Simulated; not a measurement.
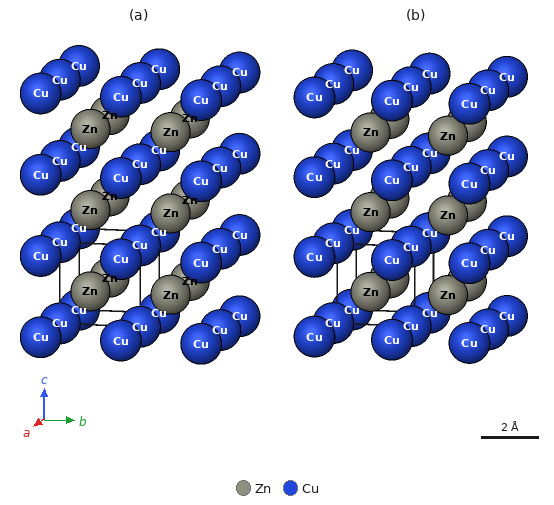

Left: a symmetric starting cell of ZnCu. Right: the same structure after one change, at the same scale. The picture is a spheres-only view of the cell of the calculation, repeated 2 × 2 × 3 with one cell outlined, seen slightly off an axis.

Theory: DFT PBEsol, scalar-relativistic, plane waves, PAW. Set-up: plane-wave cutoff 420 eV; k-point mesh 14 × 14 × 14; occupations gaussian; smearing width 0.1 eV; no spin polarisation.

**What was changed?**

The cell is strained by −3.4 % along b and −1.9 % across it (volume −7.1 %) and atoms are displaced by 0.14 Å relative to the cell: Cu 0.14 Å along −b, Zn 0.14 Å along +b. No relaxation follows. The starting cell wasn't computed here and needn't be at equilibrium, so the pressure needn't be due to the change alone.

**How do the computed properties respond?**

The pressure is 11.1 GPa (not all of it need come from the change, since the unchanged cell can be under pressure at this level too). The principal stresses (compression positive) are 7.1 GPa along b and 13.1 GPa across it. The largest forces, 1.7 eV/Å, act on Zn and Cu; on the Cu atom it points along +b. The forces point straight back along the displacements (cosine −1.00). Some distances before and after: Cu–Zn 2.550 → 2.335 to 2.665 Å. The space group (tolerance 0.01 Å) goes from Pm-3m (No. 221) to P4mm (No. 99).

The PBEsol single point behind this (2 atoms in its input) took 9.8 s of wall time on one thread (processor not recorded). The program was a development build.
